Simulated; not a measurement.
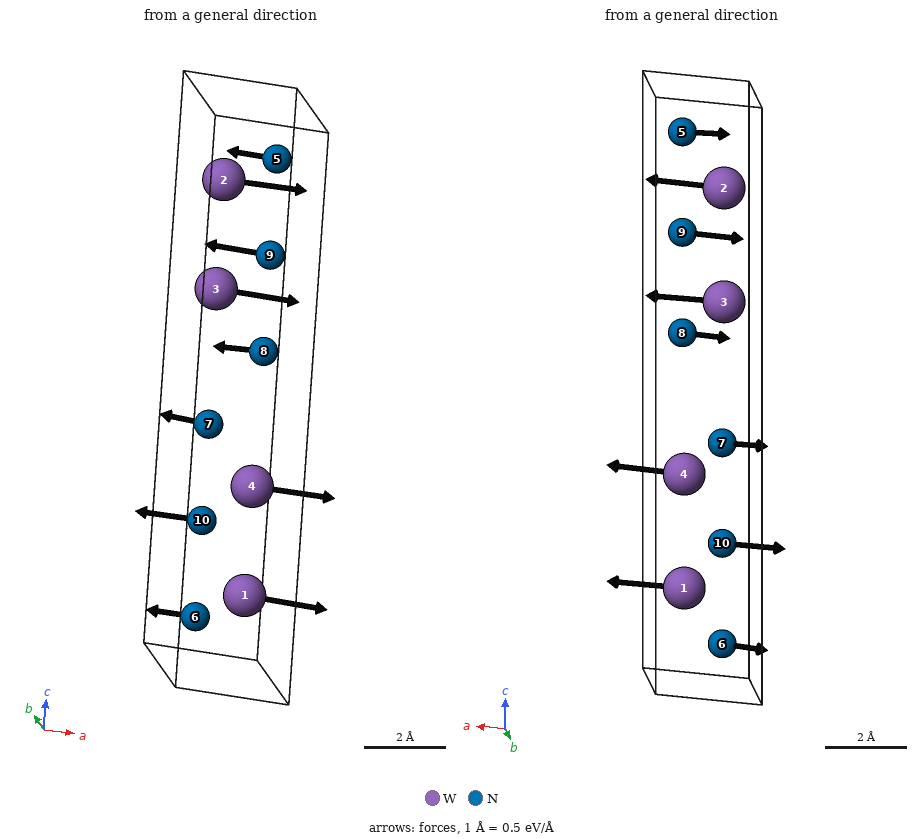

Spheres-only drawing of the structure, looking from two general directions. The lines enclose the simulation cell; boundary atoms appear with their images. The arrows are the computed forces on the atoms.

System: W2N3. The numbers come from an electronic-structure code, DFT PBE+D3(BJ), scalar-relativistic, plane waves, PAW, using 420 eV cutoff, k-point mesh 18×18×4, Gaussian smearing of 0.15 eV, no spin polarisation.

Question: Is the structure at rest?

Answer: No. The atoms still feel forces of up to about 0.82 eV/Å, far above a usual threshold of 0.01 to 0.03 eV/Å.

Question: Identify the atom with the maximum force.

Answer: All W atoms, about 0.82 eV/Å.

Provenance: a structure listed in the Materials Project. The cell was then strained or its atoms displaced on purpose. The program was used for an electronic-structure calculation on it.

The PBE+D3(BJ) single point behind this (10 atoms in its input) took 1.9 min of wall time on 2 threads of Arm Neoverse V1, with a peak memory of 1.2 GiB. The host was shared with other jobs. The program was a development build.
